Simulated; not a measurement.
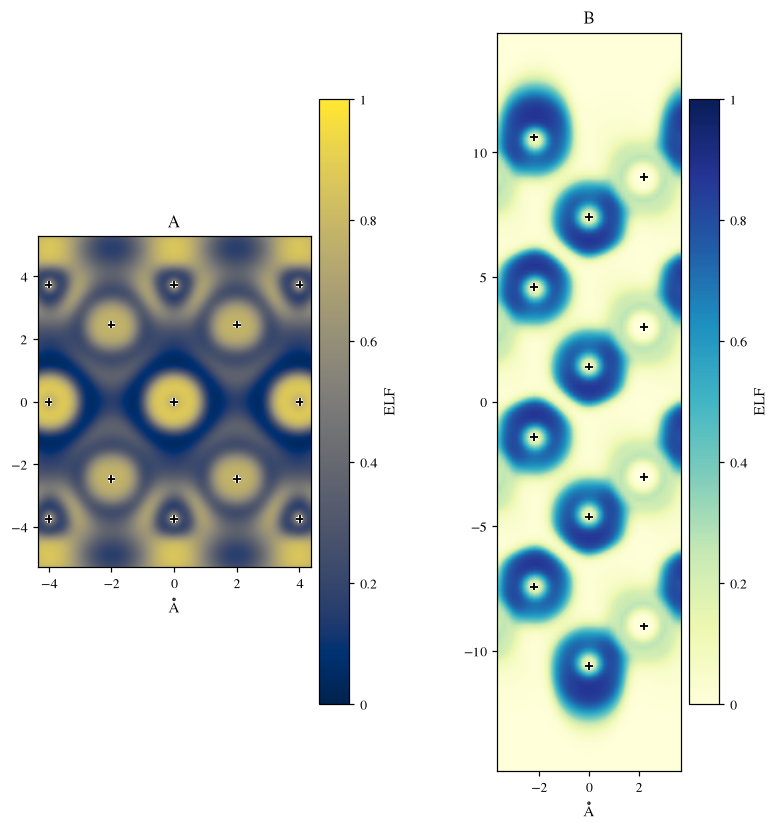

The electron localisation function of 2 systems, each on a plane through atoms (crosses mark nuclei in the plane).

Theory: DFT r2SCAN, scalar-relativistic, plane waves, PAW.

System 1: LuSi₂Rh₂, the (010) plane of the conventional cell. Space group I4/mmm; computed without spin polarisation.

System 2: SnSe₂ (slab), the (110) plane of the calculation cell, a cut from vacuum to vacuum. Not relaxed (largest force component 0.4 eV/Å).

```yaml
crystal:
  lattice:
    - [3.83636, 0.00000, 0.00000]
    - [-1.91818, 3.32238, 0.00000]
    - [0.00000, 0.00000, 68.46583]
  atoms:
    - { symbol: Se, position: [0.66667, 0.33333, 0.34512] }
    - { symbol: Sn, position: [0.00000, 0.00000, 0.36842] }
    - { symbol: Se, position: [0.33333, 0.66667, 0.39174] }
    - { symbol: Se, position: [0.66667, 0.33333, 0.43277] }
    - { symbol: Sn, position: [0.00000, 0.00000, 0.45607] }
    - { symbol: Se, position: [0.33333, 0.66667, 0.47936] }
    - { symbol: Se, position: [0.66667, 0.33333, 0.52064] }
    - { symbol: Sn, position: [0.00000, 0.00000, 0.54393] }
    - { symbol: Se, position: [0.33333, 0.66667, 0.56723] }
    - { symbol: Se, position: [0.66667, 0.33333, 0.60826] }
    - { symbol: Sn, position: [0.00000, 0.00000, 0.63158] }
    - { symbol: Se, position: [0.33333, 0.66667, 0.65488] }
```

Q: Match each panel to its system.

A: Panel A is system 1, LuSi₂Rh₂: the plane holds Lu, Si and Rh. Si–Rh (2.37 Å): the ELF peaks at about 0.65 in the valence shell of Si, 0.9 Å from its nucleus, and is about 0.40 at the midpoint. Panel B is system 2, SnSe₂: the plane holds Se and Sn. Sn–Se (2.73 Å): the ELF is about 0.60 at the midpoint.

Of two timed runs behind this (inputs of 5 to 12 atoms), the shorter needed 1.8 min of wall time and the longer 3.1 min, on 2 to 8 threads of Arm Neoverse N1 or Intel Xeon Platinum 8259CL (Skylake/Cascade Lake). For example: r2SCAN cell relaxation, 3.1 min on 2 threads. Launch command of the longer: `dft run input.yaml --threads 2 --pin off --max-ram 5120MiB --backend cpu --events-out ev --progress --plain --runs-dir out`. The hosts were shared, so the times are rough. The program was a development build.
